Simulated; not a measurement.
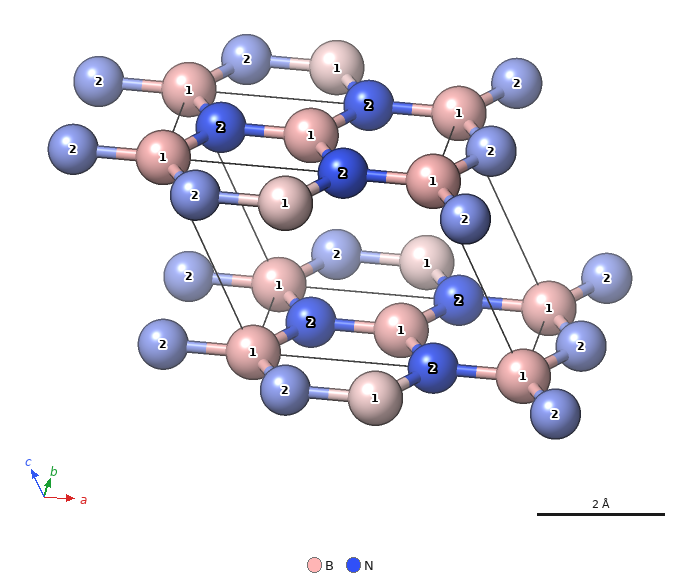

Fig. 1: The structure as given in the input (ball-and-stick view of the cell 2 times as large as that of the calculation, set on its symmetry axes, seen at an oblique angle; neighbours outside the cell are drawn fainter; atoms are numbered from 1 in the order of the input). Near neighbours in the crystal (not all of them lie inside the picture): B has 3 N at 1.34 to 1.44 Å; N has 3 B at 1.34 to 1.44 Å.

**Single-point calculation of BN**

The run: single-point calculation of BN (Cm, 2 atoms in the cell). Method and program: DFT, LDA, plane waves, PAW, no spin polarisation.

The structure derives from a Materials Project entry. Some settings of this run were made unusual or wrong on purpose. Figures and captions count atoms from 1; the log counts them from 0 in places.

## Input
```yaml
crystal:
  lattice:
    - [1.1260096049, 0.7223354983, 3.3729344033]
    - [-1.1260096049, 0.7223354983, 3.3729344033]
    - [0.0, -1.4446709967, 3.3729344033]
  atoms:
    - { symbol: B, position: [0.9996712, 0.9996712, 0.9996712] }
    - { symbol: "N", position: [0.3327618, 0.3327618, 0.3327618] }
basis:
  ecutwfc: 420
kpoints:
  mp_grid: { grid: [12, 12, 12] }
hamiltonian:
  xc: lda
scf:
  occupations: { method: gaussian, width: 0.05 }
  convergence: { dr2_threshold: 1.0e-14 }
  max_iter: 75
output:
  forces: true
  eigenvalues: true
  stress: true
```

Hardware: 1 thread of Intel Xeon @ 2.50GHz (Skylake/Cascade Lake), 189 GiB of memory available, shared host.

Command:
```bash
dft run input.yaml --threads 1 --pin off --max-ram 2560MiB --backend cpu --events-out ev --progress --plain --runs-dir out
```

## Log
```
basis.fft_grid_basis auto: the FFT boxes are laid along the combinations [[1, -1, 0], [1, 0, -1], [1, 0, 0]] of the cell's own vectors, 2.252, 2.442 and 3.629 Å long. The dense box has 16×18×25 points. Along the cell's own vectors, as sized, it would have 25×25×25, 2.17 times as many. Of the 2 symmetry operations that the crystal satisfies within crystal.symmetry.tolerance (time reversal apart; of a slab, those that keep its plane) the dense box along the cell's own vectors carries 2, and the one as laid loses 1 of those. basis.fft_grid_basis: typed keeps the cell's own vectors: state it where this run's energies or levels are differenced outside the engine with another run's, or held beside a run that keeps those vectors.
Engine: dft, x86_64-unknown-linux-gnu
Pseudopotentials: kind: paw
Pseudopotential: B, paw, valence charge 3, recommended cutoff 420 eV (normal), B.paw
Pseudopotential: N, paw, valence charge 5, recommended cutoff 420 eV (normal), N.paw
Functional definition: SPW92
  exchange = slater_x
  correlation = pw_c
Crystal: 2 atoms, lattice volume = 16.460 Å³
Basis set: ecut = 420 eV, 309 PW (Γ), FFT grids on a1−a2, a1−a3, a1
Bands: 8, of which v1, the nominal top of the filled ones, is band 4 counted from 1 (3 counted from 0)
Symmetry: 2 space group operations
Space group: Cm (ITA 8), of the structure as read, at distance tolerance 2.5e-5 Å
k-points: 476 of 1728 (time reversal used)
Non-local potential: B, projectors of the file, l = 0: 2, l = 1: 2, l = 2: 1
Non-local potential: N, projectors of the file, l = 0: 2, l = 1: 2, l = 2: 1
PAW form: soft (Blöchl's): semilocal exchange-correlation on the pseudo side does not see the compensation charge
PAW frozen core: B, regenerated for the run's functional, and the local potential with it (the file was generated under x = pbe(κ = 0.804, μ = 0.2195149727645171), c = pbe(β = 0.06672455060314922))
PAW frozen core: N, regenerated for the run's functional, and the local potential with it (the file was generated under x = pbe(κ = 0.804, μ = 0.2195149727645171), c = pbe(β = 0.06672455060314922))
PAW one-centre angular grid: B, 110 points (default); XC on 64 Gauss nodes
PAW one-centre angular grid: N, 110 points (default); XC on 64 Gauss nodes
Initial density: superposition of atomic densities (neutral atoms: chi_scale 0, normalization atom), corrected by the library's trained network
Initial wavefunctions: pseudopotential atomic-orbital guess
Functional: x = slater, c = lda
SCF iter   1: F=—  HF=-525.781186 eV  |F-HF|=—  |Δ(HF+E_count)|=         —  Δρ=8.79e-3  dr2=1.26e-2  ethr=1.77e-3  ⟨swp⟩=4.2  Hψ=24949  notcnv=0
preconditioner: auto → none  [insulator: Δε(μ)=3.756 eV  Ē_g=19.617 eV  σ=0.050 eV  W_gap=1.00  n_scr=2 (ndim 8)  ℏωp=25.9 eV  f_vac=0.013  D(μ)=0.00/eV (n_scr^D=0)  ε∞_Penn≈2.7]
SCF iter   2: F=—  HF=-525.777433 eV  |F-HF|=—  |Δ(HF+E_count)|=   3.75e-3  Δρ=4.02e-3  dr2=1.05e-3  ethr=1.58e-4  ⟨swp⟩=2.3  Hψ=9792  notcnv=0
SCF iter   3: F=—  HF=-525.777076 eV  |F-HF|=—  |Δ(HF+E_count)|=   3.57e-4  Δρ=1.47e-3  dr2=1.44e-4  ethr=1.31e-5  ⟨swp⟩=2.6  Hψ=6092  notcnv=0
SCF iter   4: F=—  HF=-525.777033 eV  |F-HF|=—  |Δ(HF+E_count)|=   4.32e-5  Δρ=6.27e-4  dr2=3.03e-5  ethr=1.80e-6  ⟨swp⟩=1.0  Hψ=3808  notcnv=0
SCF iter   5: F=—  HF=-525.777021 eV  |F-HF|=—  |Δ(HF+E_count)|=   1.15e-5  Δρ=1.40e-4  dr2=1.50e-6  ethr=3.78e-7  ⟨swp⟩=1.4  Hψ=4425  notcnv=0
SCF iter   6: F=—  HF=-525.777020 eV  |F-HF|=—  |Δ(HF+E_count)|=   8.80e-7  Δρ=1.52e-5  dr2=1.45e-8  ethr=1.88e-8  ⟨swp⟩=2.0  Hψ=5571  notcnv=0
SCF iter   7: F=—  HF=-525.777020 eV  |F-HF|=—  |Δ(HF+E_count)|=   5.75e-9  Δρ=1.45e-6  dr2=1.47e-10  ethr=1.82e-10  ⟨swp⟩=2.1  Hψ=5539  notcnv=0
SCF iter   8: F=—  HF=-525.777020 eV  |F-HF|=—  |Δ(HF+E_count)|=  5.26e-11  Δρ=2.17e-7  dr2=2.90e-12  ethr=1.84e-12  ⟨swp⟩=2.6  Hψ=5916  notcnv=0
SCF iter   9: F=—  HF=-525.777020 eV  |F-HF|=—  |Δ(HF+E_count)|=  3.41e-13  Δρ=2.49e-8  dr2=3.55e-14  ethr=3.63e-14 (applied; sched 1.00e-12)  ⟨swp⟩=2.5  Hψ=5568  notcnv=0
SCF iter  10: F=-525.777020 eV  HF=-525.777020 eV  |F-HF|=2.27e-13  |Δ(HF+E_count)|=  1.14e-13  Δρ=4.84e-9  dr2=1.67e-15  ethr=1.00e-12  ⟨swp⟩=3.8  Hψ=10317  notcnv=0
SCF 1 converged in 10 iterations: F = -525.777020 eV  dr2 = 1.67e-15
  greatest PAW one-centre occupation: 0.812 electrons in one spin orbital (limit 2), on the N atom at site 1 (counted from 0), in its partial waves of l = 0
```

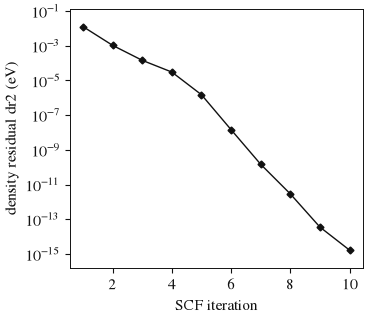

Fig. 2: Convergence of the self-consistent field: density residual dr2 against the SCF iteration. The residual falls at every step.

```
SCF converged after 10 iterations
Free energy (F): -525.777020 eV
Harris-Foulkes:  -525.777020 eV  (|F-HF|=2.27e-13)
Internal energy: -525.777020 eV  (E = F + TS)
E sigma→0 (E₀):  -525.777020 eV
Fermi energy:    7.307062 eV
--- Per-component energies (eV) ---
  E_band       = -17.330769
  E_kinetic    = 191.626738
  E_local      = -376.171903  (includes V_loc(G=0)·N_el)
  E_nonlocal   = 62.176373
  E_hartree    = 123.372288
  E_xc         = -93.029680
  E_vxc        = -116.070950  (∫ρ·V_xc dr)
  E_paw        = -192.939840  (= ΣΔE_a)
  E_vpaw       = -25.635699  (= ΣTr[D̂ρ^β])
  E_aug_tail   = 0.000096  (compensation charges beyond the density's cutoff)
  E_ewald      = -240.936970
  E_core_change = 0.125878  (= ΣΔE_core)
  E_smearing   = -0.000000  (= −TS)
  E_closure    = -0.000000  (closes the sum)
  Σ components = -525.777020   (vs F -525.777020, Δ=0.00e0)
--- Forces (eV/Å), atoms counted from 1 ---
  atom   1  B      0.00000000     2.37164298    -0.00642854
  atom   2  N      0.00000000    -2.37164301     0.00642824
  max |Σ_I F_I| component: 2.93e-7 eV/Å
--- Stress (GPa, compression-positive) ---
      117.250724       0.000000       0.000000
        0.000000      17.635668       0.252902
        0.000000       0.252902      -1.059750
  P = ⅓ Tr σ = 44.6089 GPa (446.089 kbar)
--- Band table (eV; the first three rows and the last of 476) ---
  k-point 0: bands = ["-13.2858", "0.0933", "3.7272", "4.6754", "9.9052", "16.3002", "19.6506", "19.9614"]
  k-point 1: bands = ["-13.1505", "0.2472", "3.0489", "4.4629", "10.1907", "16.8082", "19.3289", "20.1973"]
  k-point 2: bands = ["-12.7515", "0.6974", "1.4301", "3.9330", "10.9509", "17.5345", "18.0833", "21.7114"]
  k-point 475: bands = ["-13.0236", "-1.8301", "3.7222", "4.6634", "15.3127", "15.8087", "19.5966", "21.0399"]
```

## What the run reported

```csv
quantity,value
outcome,converged
space group (tolerance 0.01 Å),Cm (8)
electrons treated,8
free energy,−525.7770 eV
Fermi energy,7.307 eV
gap on the k-point mesh,3.85 eV
pressure,44.61 GPa
largest force (length of the vector),2.372 eV/Å
wall time,14 s
peak memory,0.38 GiB
```

## Notes

A setting was made wrong on purpose: an extremely tight threshold (`scf.convergence.dr2_threshold`). The threshold was met all the same, at the cost of more iterations.
